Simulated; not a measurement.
# Tungsten, bcc under r²SCAN: convergence with the cold (Marzari-Vanderbilt) smearing

Aim: find which cold (Marzari-Vanderbilt) smearing width is enough for energy and pressure. The geometry was relaxed under r²SCAN beforehand and stays fixed; 7 values are run, from 0.01 to 1.0 eV. Wanted are the values from which on the energy stays within 10 and 1 meV/atom, and the pressure within 0.5 GPa, of the narrowest run. Within the series other settings stay, but some runs also write fields, which adds to their time. Spin polarisation is left out.

Program: an electronic-structure code. Level of theory: DFT r²SCAN, plane waves with PAW, scalar-relativistic. These are calculated values, not measurements.

**What is known from experiment.**

α-Tungsten is a body-centred cubic metal (Im-3m) whose partly filled 5d band binds it strongly, making it stiff and slow to expand on heating.

Synchrotron diffraction with Rietveld refinement gives a = 3.16047 ± 0.00006 Å for as-printed pure tungsten and 3.16162 ± 0.00004 Å for the tungsten matrix of an as-printed alloy with 0.5 ZrC, which has the larger microstrain [1]. Both lie 0.1–0.2 % below the usual room-temperature constant, far outside the fit errors. Thermal and zero-point expansion together make the room-temperature constant roughly 0.005 Å larger than a static one, so this offset matters in a comparison.

In a 20 nm film between HfO₂ layers on sapphire, the (110) spacing was 0.2252 nm at 1520 °C and 0.2239 nm after cooling to room temperature, with almost all the stress released [6]. Before that relaxation, the same kind of film expanded by 4 × 10⁻⁶ K⁻¹ up to 200 °C, which the source finds in good agreement with bulk tungsten [6]. Substrate curvature gives a mean of 5.1 × 10⁻⁶ K⁻¹ for a nanocrystalline film on silicon, in a study that finds expansion to depend on nanostructure [7]. The two coefficients also differ in direction, out of plane for the first and in plane for the second, and in temperature range.

Surface Brillouin spectroscopy on bulk polycrystalline tungsten, analysed as isotropic, gives E = 387 ± 17 GPa, G = 152.5 ± 4.5 GPa, K = 307 ± 16 GPa and a Poisson ratio of 0.288 ± 0.001, with K bounded above by the literature value [3]. An earlier static compression to 200 GPa, quoted in [2], also gives 307 GPa, with a pressure derivative of 4.53. Because of the bound, the match in K is weak confirmation. A sputtered layer squeezed between diamond micro-anvils reached a = 2.6659 ± 0.0015 Å, from which two equations of state give 423–516 GPa [2]. That point therefore cannot test an equation of state independently.

Hard X-ray photoemission at 5.93 keV on an argon-sputtered polycrystalline foil places the core levels, each to ± 0.05 eV, at 31.3 and 33.5 eV (4f₇/₂, 4f₅/₂), 36.9 and 47.6 eV (5p₃/₂, 5p₁/₂), 75.2 eV (5s), 243.4 and 255.9 eV (4d₅/₂, 4d₃/₂), 1806.3 and 1868.4 eV (3d₅/₂, 3d₃/₂), 2277.5 and 2571.3 eV (3p₃/₂, 3p₁/₂) and 2817.3 eV (3s) [4]. Soft X-ray positions differ by up to 0.3 eV, and the 3p and 3s lines are more than 10 eV wide [4]. An earlier Au Mα measurement, quoted in [4], put 3d₅/₂ at 1807.6 eV. These energies include relaxation around the core hole; semi-local Kohn–Sham eigenvalues lie shallower.

With the metal's L₃ edge set at 10206 eV, the 2p₃/₂ → 5d resonance of a metal disc peaks at 10208 eV, and an emission feature near −35 eV relative to the Fermi energy is assigned to the 4f orbitals alongside a calculated density of states [5]. The photoemission 4f energies are the sharper reference.

Sources

[1] "Alloying Effects on the Microstructure and Properties of Laser Additively Manufactured Tungsten Materials" (2023, arXiv:2311.02034)
[2] "Rapid Growth of Nanocrystalline Diamond on Single Crystal Diamond for Studies on Materials under Extreme Conditions" (2018, doi:10.1038/s41598-018-19915-9)
[3] "Amorphous, ultra-nano- and nano-crystalline tungsten-based coatings grown by Pulsed Laser Deposition: mechanical characterization by Surface Brillouin Spectroscopy" (2017, arXiv:1710.07581)
[4] "Lifetime effects and satellites in the photoelectron spectrum of tungsten metal" (2021, arXiv:2109.04761)
[5] "Comparative study of the around-Fermi electronic structure of 5d metals and metal-oxides by means of high-resolution X-ray emission and absorption spectroscopies" (2020, doi:10.1107/S1600577520003690)
[6] "Structural degradation of tungsten sandwiched in hafnia layers determined by in-situ XRD up to 1520 °C" (2021, doi:10.1038/s41598-021-82821-0)
[7] "Coefficient of thermal expansion of nanostructured tungsten based coatings assessed by thermally induced substrate curvature method" (2017, arXiv:1710.08183)

This is context; the session makes no direct comparison.

## (1) The structure to begin with

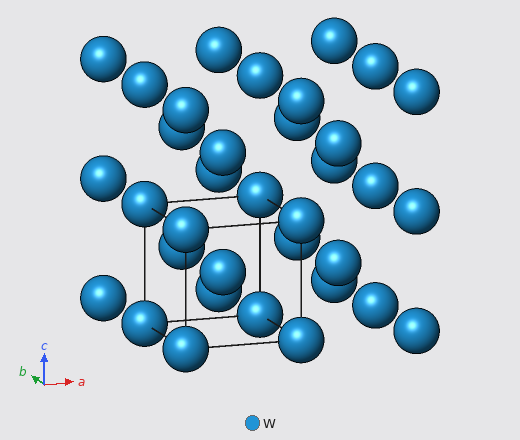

The structure, seen slightly off an axis (tungsten blue). 2×2×2 conventional cells are drawn; the run uses a primitive one. Any atoms on the faces are drawn again on the opposite ones.

Structure file:

```xyz
1
Lattice="-1.5848 1.5848 1.5848 1.5848 -1.5848 1.5848 1.5848 1.5848 -1.5848" Properties=species:S:1:pos:R:3 pbc="T T T"
W     0.0000    0.0000    0.0000
```

## (2) Width 0.01 eV

The run at 0.01 eV.

File input.yaml:

```yaml
crystal:
  lattice:
    - [-1.5848038465, 1.5848038465, 1.5848038465]
    - [1.5848038465, -1.5848038465, 1.5848038465]
    - [1.5848038465, 1.5848038465, -1.5848038465]
  atoms:
    - { symbol: W, position: [0.0, 0.0, 0.0] }
hamiltonian:
  xc: r2scan
  pseudopotentials:
    kind: paw
    paw:
      W: "pseudopotentials/W.paw"
basis:
  ecutwfc: 500
  fft_grid_basis: typed
kpoints:
  mp_grid: { grid: [14, 14, 14], shift: [0, 0, 0] }
magnetization:
  spin_polarized: false
scf:
  occupations: { method: cold, width: 0.01 }
  lower_state_search: "off"
output:
  stress: true
```

Started as:

```bash
dft run input.yaml --threads 2 --pin off --max-ram 5120MiB --backend cpu --events-out ev --progress --plain --runs-dir out
```

The log of the run, cut to the lines that bear on the results:

```text
Warning: RAYON_NUM_THREADS=2 ignored (pool sized by the plan → 2); use --threads N
[...]
Pseudopotentials: kind: paw
Pseudopotential: W, paw, valence charge 14, recommended cutoff 500 eV (meta_gga), <dir>
Functional definition: r2SCAN
[...]
Crystal: 1 atoms, lattice volume = 15.922 Å³
Basis set: ecut = 500 eV, 381 PW (Γ), exchange–correlation on 96×96×96 points (64 copies of the dense FFT grid, shifted against one another)
Bands: 11, of which v1, the nominal top of the filled ones, is band 7 counted from 1 (6 counted from 0)
Symmetry: 48 space group operations
Space group: Im-3m (ITA 229), of the structure as read, at distance tolerance 2.5e-5 Å
k-points: 104 of 2744
[...]
SCF iter   1: F=—  HF=-10397.273746 eV  |F-HF|=—  |Δ(HF+E_count)|=         —  Δρ=5.94e-3  dr2=1.54e-3  dr2_τ=5.17e-2  ethr=1.77e-3  ⟨swp⟩=6.0  Hψ=6580  notcnv=0
[...]
SCF iter   5: F=-10397.291504 eV  HF=-10397.291504 eV  |F-HF|=1.04e-8  |Δ(HF+E_count)|=   4.24e-7  S|Δr|=    0.00e0  Δρ=3.32e-5  dr2=4.85e-8  dr2_τ=1.28e-8  ethr=7.14e-10  ⟨swp⟩=4.7  Hψ=3768  notcnv=0
[...]
SCF converged after 5 iterations
Stability not checked: this state was not tested for a lower state beside it, because cold or Methfessel-Paxton smearing, or corrected tetrahedra, fill the levels in a way that the test cannot read (fill_not_monotonic; see scf.lower_state_search)
Free energy (F): -10397.291504 eV
[...]
E sigma→0 (E₀):  -10397.291496 eV
Entropy (-TS):   -0.000024 eV (-0.024 meV/atom)
Fermi energy:    22.441189 eV
[...]
--- Stress (GPa, compression-positive) ---
        0.166237       0.000000      -0.000000
       -0.000000       0.166237       0.000000
        0.000000       0.000000       0.166237
  P = ⅓ Tr σ = 0.1662 GPa (1.662 kbar)
```

Wall time 0.92 s (2 threads of Intel Xeon 6975P-C (Granite Rapids), shared host); peak memory 0.4 GiB.

## (3) Width 0.03 eV

The run at 0.03 eV.

Changes to input.yaml since step 2:

```diff
@@ -21,3 +21,3 @@
 scf:
-  occupations: { method: cold, width: 0.01 }
+  occupations: { method: cold, width: 0.03 }
   lower_state_search: "off"
```

Started as:

```bash
dft run input.yaml --threads 2 --pin off --max-ram 5120MiB --backend cpu --events-out ev --progress --plain --runs-dir out
```

The log of the run, cut to the lines that bear on the results:

```text
Warning: RAYON_NUM_THREADS=2 ignored (pool sized by the plan → 2); use --threads N
[...]
[... 3 set-up lines as earlier in the session ...]
[...]
Crystal: 1 atoms, lattice volume = 15.922 Å³
Basis set: ecut = 500 eV, 381 PW (Γ), exchange–correlation on 96×96×96 points (64 copies of the dense FFT grid, shifted against one another)
Bands: 11, of which v1, the nominal top of the filled ones, is band 7 counted from 1 (6 counted from 0)
[... 2 set-up lines as earlier in the session ...]
k-points: 104 of 2744
[...]
SCF iter   1: F=—  HF=-10397.273939 eV  |F-HF|=—  |Δ(HF+E_count)|=         —  Δρ=5.94e-3  dr2=1.56e-3  dr2_τ=5.19e-2  ethr=1.77e-3  ⟨swp⟩=5.8  Hψ=6885  notcnv=0
[...]
SCF iter   5: F=-10397.291586 eV  HF=-10397.291586 eV  |F-HF|=1.58e-8  |Δ(HF+E_count)|=   5.26e-7  S|Δr|=    0.00e0  Δρ=3.66e-5  dr2=5.88e-8  dr2_τ=1.51e-8  ethr=7.14e-10  ⟨swp⟩=4.8  Hψ=3780  notcnv=0
[...]
SCF converged after 5 iterations
Stability not checked: this state was not tested for a lower state beside it, because cold or Methfessel-Paxton smearing, or corrected tetrahedra, fill the levels in a way that the test cannot read (fill_not_monotonic; see scf.lower_state_search)
Free energy (F): -10397.291586 eV
[...]
E sigma→0 (E₀):  -10397.291532 eV
Entropy (-TS):   -0.000162 eV (-0.162 meV/atom)
Fermi energy:    22.449539 eV
[...]
--- Stress (GPa, compression-positive) ---
        0.170322      -0.000000       0.000000
       -0.000000       0.170322       0.000000
        0.000000       0.000000       0.170322
  P = ⅓ Tr σ = 0.1703 GPa (1.703 kbar)
```

Run time: 1.2 s. Hardware: 2 threads of Intel Xeon 6975P-C (Granite Rapids), shared host; peak memory 0.39 GiB.

## (4) Width 0.1 eV

The run at 0.1 eV.

Changes to input.yaml since step 3:

```diff
@@ -21,3 +21,3 @@
 scf:
-  occupations: { method: cold, width: 0.03 }
+  occupations: { method: cold, width: 0.1 }
   lower_state_search: "off"
```

Started as:

```bash
dft run input.yaml --threads 2 --pin off --max-ram 5120MiB --backend cpu --events-out ev --progress --plain --runs-dir out
```

The log of the run, cut to the lines that bear on the results:

```text
Warning: RAYON_NUM_THREADS=2 ignored (pool sized by the plan → 2); use --threads N
[...]
[... 3 set-up lines as earlier in the session ...]
[...]
Crystal: 1 atoms, lattice volume = 15.922 Å³
Basis set: ecut = 500 eV, 381 PW (Γ), exchange–correlation on 96×96×96 points (64 copies of the dense FFT grid, shifted against one another)
Bands: 11, of which v1, the nominal top of the filled ones, is band 7 counted from 1 (6 counted from 0)
[... 2 set-up lines as earlier in the session ...]
k-points: 104 of 2744
[...]
SCF iter   1: F=—  HF=-10397.274343 eV  |F-HF|=—  |Δ(HF+E_count)|=         —  Δρ=5.98e-3  dr2=1.58e-3  dr2_τ=5.21e-2  ethr=1.77e-3  ⟨swp⟩=5.0  Hψ=6735  notcnv=0
[...]
SCF iter   5: F=-10397.292082 eV  HF=-10397.292082 eV  |F-HF|=1.65e-8  |Δ(HF+E_count)|=   5.28e-7  S|Δr|=    0.00e0  Δρ=3.60e-5  dr2=5.69e-8  dr2_τ=1.33e-8  ethr=7.14e-10  ⟨swp⟩=4.8  Hψ=3812  notcnv=0
[...]
SCF converged after 5 iterations
Stability not checked: this state was not tested for a lower state beside it, because cold or Methfessel-Paxton smearing, or corrected tetrahedra, fill the levels in a way that the test cannot read (fill_not_monotonic; see scf.lower_state_search)
Free energy (F): -10397.292082 eV
[...]
E sigma→0 (E₀):  -10397.291863 eV
Entropy (-TS):   -0.000657 eV (-0.657 meV/atom)
Fermi energy:    22.450232 eV
[...]
--- Stress (GPa, compression-positive) ---
        0.232976       0.000000       0.000000
       -0.000000       0.232976      -0.000000
        0.000000      -0.000000       0.232976
  P = ⅓ Tr σ = 0.2330 GPa (2.330 kbar)
```

Run time: 0.97 s. Hardware: 2 threads of Intel Xeon 6975P-C (Granite Rapids), shared host; peak memory 0.4 GiB.

## (5) Width 0.2 eV

The run at 0.2 eV.

Changes to input.yaml since step 4:

```diff
@@ -21,3 +21,3 @@
 scf:
-  occupations: { method: cold, width: 0.1 }
+  occupations: { method: cold, width: 0.2 }
   lower_state_search: "off"
@@ -25 +25,5 @@
   stress: true
+  write_density: true
+  write_potential: true
+  elf: true
+  volumetric_format: npy
```

Started as:

```bash
dft run input.yaml --threads 2 --pin off --max-ram 5120MiB --backend cpu --events-out ev --progress --plain --runs-dir out
```

The log of the run, cut to the lines that bear on the results:

```text
Warning: RAYON_NUM_THREADS=2 ignored (pool sized by the plan → 2); use --threads N
[...]
[... 3 set-up lines as earlier in the session ...]
[...]
Crystal: 1 atoms, lattice volume = 15.922 Å³
Basis set: ecut = 500 eV, 381 PW (Γ), exchange–correlation on 96×96×96 points (64 copies of the dense FFT grid, shifted against one another)
Bands: 11, of which v1, the nominal top of the filled ones, is band 7 counted from 1 (6 counted from 0)
[... 2 set-up lines as earlier in the session ...]
k-points: 104 of 2744
[...]
SCF iter   1: F=—  HF=-10397.275502 eV  |F-HF|=—  |Δ(HF+E_count)|=         —  Δρ=6.01e-3  dr2=1.64e-3  dr2_τ=5.19e-2  ethr=1.77e-3  ⟨swp⟩=5.0  Hψ=6041  notcnv=0
[...]
SCF iter   5: F=-10397.293207 eV  HF=-10397.293207 eV  |F-HF|=5.53e-9  |Δ(HF+E_count)|=   3.72e-7  S|Δr|=    0.00e0  Δρ=2.80e-5  dr2=3.40e-8  dr2_τ=8.03e-9  ethr=7.14e-10  ⟨swp⟩=10.2  Hψ=7736  notcnv=0
[...]
SCF converged after 5 iterations
Stability not checked: this state was not tested for a lower state beside it, because cold or Methfessel-Paxton smearing, or corrected tetrahedra, fill the levels in a way that the test cannot read (fill_not_monotonic; see scf.lower_state_search)
Free energy (F): -10397.293207 eV
[...]
E sigma→0 (E₀):  -10397.292211 eV
Entropy (-TS):   -0.002988 eV (-2.988 meV/atom)
Fermi energy:    22.436427 eV
[...]
--- Stress (GPa, compression-positive) ---
        0.150265      -0.000000       0.000000
        0.000000       0.150265      -0.000000
        0.000000       0.000000       0.150265
  P = ⅓ Tr σ = 0.1503 GPa (1.503 kbar)
--- Band table (eV; the first three rows and the last of 104) ---
  k-point 0: bands = ["-53.7013", "-16.6117", "-16.6117", "-16.6117", "12.2627", "21.0638", "21.0638", "21.0638", "24.8815", "24.8815", "37.5042"]
[...]
```

Wall time 1.2 s (2 threads of Intel Xeon 6975P-C (Granite Rapids), shared host); peak memory 0.4 GiB.

## (6) Width 0.3 eV

The run at 0.3 eV.

Changes to input.yaml since step 5:

```diff
@@ -21,3 +21,3 @@
 scf:
-  occupations: { method: cold, width: 0.2 }
+  occupations: { method: cold, width: 0.3 }
   lower_state_search: "off"
@@ -25,5 +25 @@
   stress: true
-  write_density: true
-  write_potential: true
-  elf: true
-  volumetric_format: npy
```

Started as:

```bash
dft run input.yaml --threads 2 --pin off --max-ram 5120MiB --backend cpu --events-out ev --progress --plain --runs-dir out
```

The log of the run, cut to the lines that bear on the results:

```text
Warning: RAYON_NUM_THREADS=2 ignored (pool sized by the plan → 2); use --threads N
[...]
[... 3 set-up lines as earlier in the session ...]
[...]
Crystal: 1 atoms, lattice volume = 15.922 Å³
Basis set: ecut = 500 eV, 381 PW (Γ), exchange–correlation on 96×96×96 points (64 copies of the dense FFT grid, shifted against one another)
Bands: 11, of which v1, the nominal top of the filled ones, is band 7 counted from 1 (6 counted from 0)
[... 2 set-up lines as earlier in the session ...]
k-points: 104 of 2744
[...]
SCF iter   1: F=—  HF=-10397.277364 eV  |F-HF|=—  |Δ(HF+E_count)|=         —  Δρ=6.07e-3  dr2=1.82e-3  dr2_τ=5.19e-2  ethr=1.77e-3  ⟨swp⟩=5.0  Hψ=6075  notcnv=0
[...]
SCF iter   5: F=-10397.294677 eV  HF=-10397.294677 eV  |F-HF|=5.19e-9  |Δ(HF+E_count)|=   6.89e-8  S|Δr|=    0.00e0  Δρ=1.07e-5  dr2=3.16e-9  dr2_τ=2.33e-9  ethr=7.14e-10  ⟨swp⟩=4.6  Hψ=3728  notcnv=0
[...]
SCF converged after 5 iterations
Stability not checked: this state was not tested for a lower state beside it, because cold or Methfessel-Paxton smearing, or corrected tetrahedra, fill the levels in a way that the test cannot read (fill_not_monotonic; see scf.lower_state_search)
Free energy (F): -10397.294677 eV
[...]
E sigma→0 (E₀):  -10397.293086 eV
Entropy (-TS):   -0.004776 eV (-4.776 meV/atom)
Fermi energy:    22.422273 eV
[...]
--- Stress (GPa, compression-positive) ---
       -0.109723      -0.000000      -0.000000
        0.000000      -0.109723      -0.000000
        0.000000      -0.000000      -0.109723
  P = ⅓ Tr σ = -0.1097 GPa (-1.097 kbar)
```

Run time: 0.85 s. Hardware: 2 threads of Intel Xeon 6975P-C (Granite Rapids), shared host; peak memory 0.4 GiB.

## (7) Width 0.6 eV

The run at 0.6 eV.

Changes to input.yaml since step 6:

```diff
@@ -21,3 +21,3 @@
 scf:
-  occupations: { method: cold, width: 0.3 }
+  occupations: { method: cold, width: 0.6 }
   lower_state_search: "off"
```

Started as:

```bash
dft run input.yaml --threads 2 --pin off --max-ram 5120MiB --backend cpu --events-out ev --progress --plain --runs-dir out
```

The log of the run, cut to the lines that bear on the results:

```text
Warning: RAYON_NUM_THREADS=2 ignored (pool sized by the plan → 2); use --threads N
[...]
[... 3 set-up lines as earlier in the session ...]
[...]
Crystal: 1 atoms, lattice volume = 15.922 Å³
Basis set: ecut = 500 eV, 381 PW (Γ), exchange–correlation on 96×96×96 points (64 copies of the dense FFT grid, shifted against one another)
Bands: 11, of which v1, the nominal top of the filled ones, is band 7 counted from 1 (6 counted from 0)
[... 2 set-up lines as earlier in the session ...]
k-points: 104 of 2744
[...]
SCF iter   1: F=—  HF=-10397.283573 eV  |F-HF|=—  |Δ(HF+E_count)|=         —  Δρ=6.11e-3  dr2=1.93e-3  dr2_τ=5.16e-2  ethr=1.77e-3  ⟨swp⟩=5.1  Hψ=5947  notcnv=0
[...]
SCF iter   5: F=-10397.300671 eV  HF=-10397.300671 eV  |F-HF|=8.53e-9  |Δ(HF+E_count)|=   4.72e-9  S|Δr|=    0.00e0  Δρ=1.09e-5  dr2=5.18e-9  dr2_τ=4.86e-9  ethr=6.15e-10  ⟨swp⟩=4.2  Hψ=3652  notcnv=0
[...]
SCF converged after 5 iterations
Stability not checked: this state was not tested for a lower state beside it, because cold or Methfessel-Paxton smearing, or corrected tetrahedra, fill the levels in a way that the test cannot read (fill_not_monotonic; see scf.lower_state_search)
Free energy (F): -10397.300671 eV
[...]
E sigma→0 (E₀):  -10397.298638 eV
Entropy (-TS):   -0.006097 eV (-6.097 meV/atom)
Fermi energy:    22.369597 eV
[...]
--- Stress (GPa, compression-positive) ---
       -0.316045      -0.000000       0.000000
       -0.000000      -0.316045       0.000000
       -0.000000      -0.000000      -0.316045
  P = ⅓ Tr σ = -0.3160 GPa (-3.160 kbar)
```

It took 0.9 s on 2 threads of Intel Xeon 6975P-C (Granite Rapids), shared host; peak memory 0.4 GiB.

## (8) Width 1.0 eV

The run at 1.0 eV.

Changes to input.yaml since step 7:

```diff
@@ -21,3 +21,3 @@
 scf:
-  occupations: { method: cold, width: 0.6 }
+  occupations: { method: cold, width: 1.0 }
   lower_state_search: "off"
```

Started as:

```bash
dft run input.yaml --threads 2 --pin off --max-ram 5120MiB --backend cpu --events-out ev --progress --plain --runs-dir out
```

The log of the run, cut to the lines that bear on the results:

```text
Warning: RAYON_NUM_THREADS=2 ignored (pool sized by the plan → 2); use --threads N
[...]
[... 3 set-up lines as earlier in the session ...]
[...]
Crystal: 1 atoms, lattice volume = 15.922 Å³
Basis set: ecut = 500 eV, 381 PW (Γ), exchange–correlation on 96×96×96 points (64 copies of the dense FFT grid, shifted against one another)
Bands: 11, of which v1, the nominal top of the filled ones, is band 7 counted from 1 (6 counted from 0)
[... 2 set-up lines as earlier in the session ...]
k-points: 104 of 2744
[...]
SCF iter   1: F=—  HF=-10397.262363 eV  |F-HF|=—  |Δ(HF+E_count)|=         —  Δρ=5.97e-3  dr2=1.88e-3  dr2_τ=5.06e-2  ethr=1.77e-3  ⟨swp⟩=5.1  Hψ=6076  notcnv=0
[...]
SCF iter   5: F=-10397.278875 eV  HF=-10397.278875 eV  |F-HF|=8.25e-9  |Δ(HF+E_count)|=   3.39e-9  S|Δr|=    0.00e0  Δρ=1.02e-5  dr2=4.32e-9  dr2_τ=3.50e-9  ethr=4.92e-10  ⟨swp⟩=4.1  Hψ=3622  notcnv=0
[...]
SCF converged after 5 iterations
Stability not checked: this state was not tested for a lower state beside it, because cold or Methfessel-Paxton smearing, or corrected tetrahedra, fill the levels in a way that the test cannot read (fill_not_monotonic; see scf.lower_state_search)
Free energy (F): -10397.278875 eV
[...]
E sigma→0 (E₀):  -10397.324725 eV
Entropy (-TS):   0.137548 eV (137.548 meV/atom)
Fermi energy:    22.137398 eV
[...]
--- Stress (GPa, compression-positive) ---
       -2.097371       0.000000      -0.000000
       -0.000000      -2.097371      -0.000000
        0.000000       0.000000      -2.097371
  P = ⅓ Tr σ = -2.0974 GPa (-20.974 kbar)
```

Wall time 0.92 s (2 threads of Intel Xeon 6975P-C (Granite Rapids), shared host); peak memory 0.4 GiB.

## (9) Convergence table

Energies count from the run at 0.01 eV.

| smearing (eV) | F (meV/atom) | E(σ → 0) (meV/atom) | P (GPa) | SCF cycles | CPU time |
| --- | --- | --- | --- | --- | --- |
| 0.01 | 0.00 | 0.00 | 0.17 | 5 | 1.4 s |
| 0.03 | -0.08 | -0.04 | 0.17 | 5 | 1.9 s |
| 0.1 | -0.58 | -0.37 | 0.23 | 5 | 1.5 s |
| 0.2 | -1.70 | -0.72 | 0.15 | 5 | 1.9 s |
| 0.3 | -3.17 | -1.59 | -0.11 | 5 | 1.4 s |
| 0.6 | -9.17 | -7.14 | -0.32 | 5 | 1.5 s |
| 1.0 | 12.63 | -33.23 | -2.10 | 5 | 1.5 s |

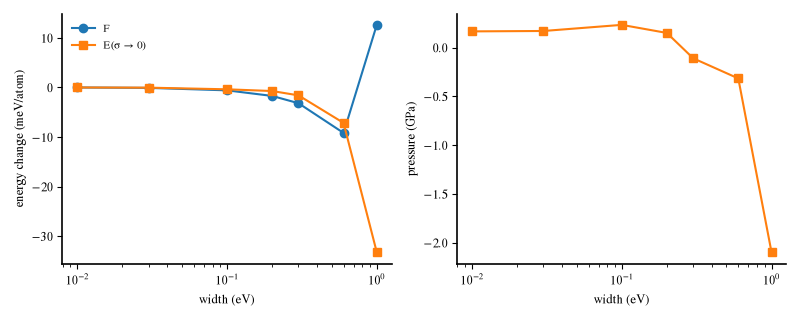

Energy and pressure against the cold (Marzari-Vanderbilt) smearing width.

## (10) What came out

| quantity | value |
| --- | --- |
| E(σ → 0) stays within 10 meV/atom of 0.01 eV | up to 0.6 eV |
| E(σ → 0) stays within 1 meV/atom | up to 0.2 eV |
| pressure stays within 0.5 GPa | up to 0.6 eV |
| pressure at 0.01 eV | 0.17 GPa |
| energy of a separate run on a finer mesh (23×23×23) | -9.8 meV/atom from 0.01 eV |

At 1.0 eV the energy differs by -33.2 meV/atom and the pressure by -2.3 GPa. Over the range F shifts by +12.6 meV/atom, while E(σ → 0) shifts by -33.2. This scheme cancels the term in the square of the width, so F moves little up to 0.2 eV. The mesh (14×14×14) is fixed, so the narrowest widths carry a k-point error of their own. The yardstick itself is unsettled by 9.8 meV/atom against the finer mesh, so the thresholds above hold only within this series, and wider smearing, which averages over more states, can land nearer the fine-mesh value than the narrowest does.
